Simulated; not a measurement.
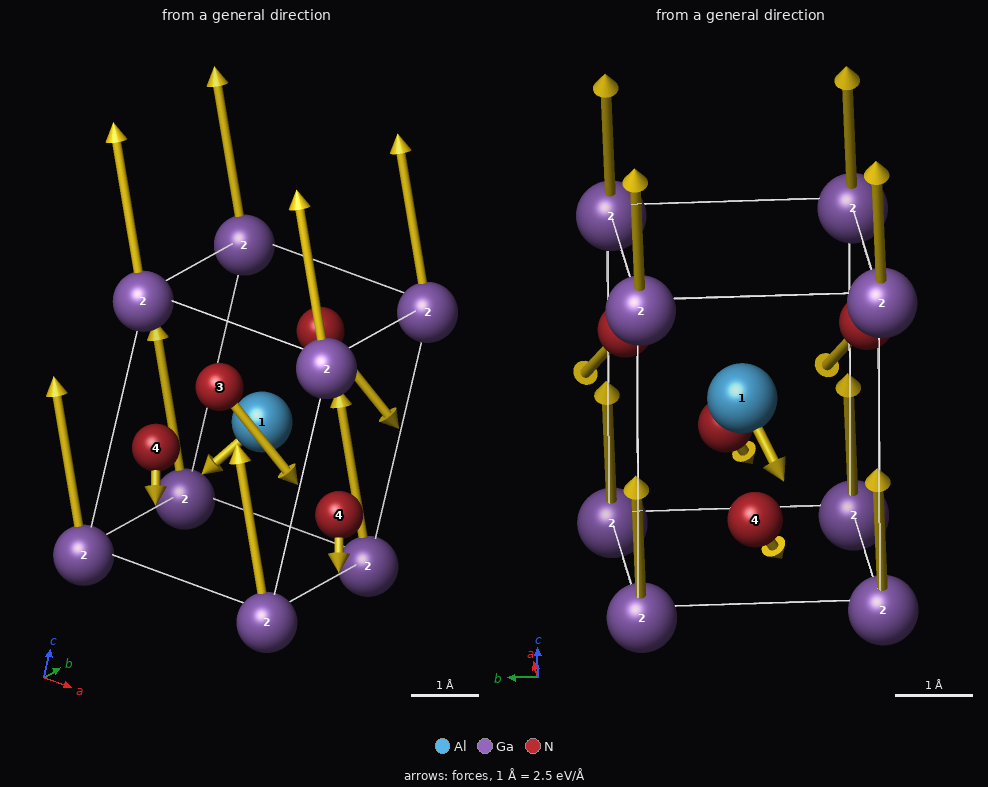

Spheres-only representation of a periodic structure, projected from two general directions. The wireframe shows the simulation cell. The arrows are the computed forces on the atoms.

System: AlGaN₂. Setup: DFT r2SCAN, scalar-relativistic, plane waves, PAW; plane waves up to 500 eV, k-mesh 8×8×6, Gaussian smearing of 0.05 eV, no spin polarisation.

Q: Do the forces show a relaxed structure?

A: No. The atoms still feel forces of up to about 5.8 eV/Å, far above a usual threshold of 0.01 to 0.03 eV/Å.

Q: Which atom feels the largest force?

A: Ga2, about 5.8 eV/Å.

Q: Give the mean magnitude of the force by element.

A: Mean magnitudes: about Al 2 eV/Å, Ga 5.8 eV/Å, N 2.7 eV/Å.

Its origin is a structure listed in the Materials Project. The cell was then strained or its atoms displaced on purpose. The program was used for an electronic-structure calculation on it.

Time and hardware: the r2SCAN single point behind this (4 atoms in its input) needed 17 s of wall time on 2 threads of Arm Neoverse V2, with a peak memory of 0.54 GiB. The host was shared, so the time is rough. The program was a development build.
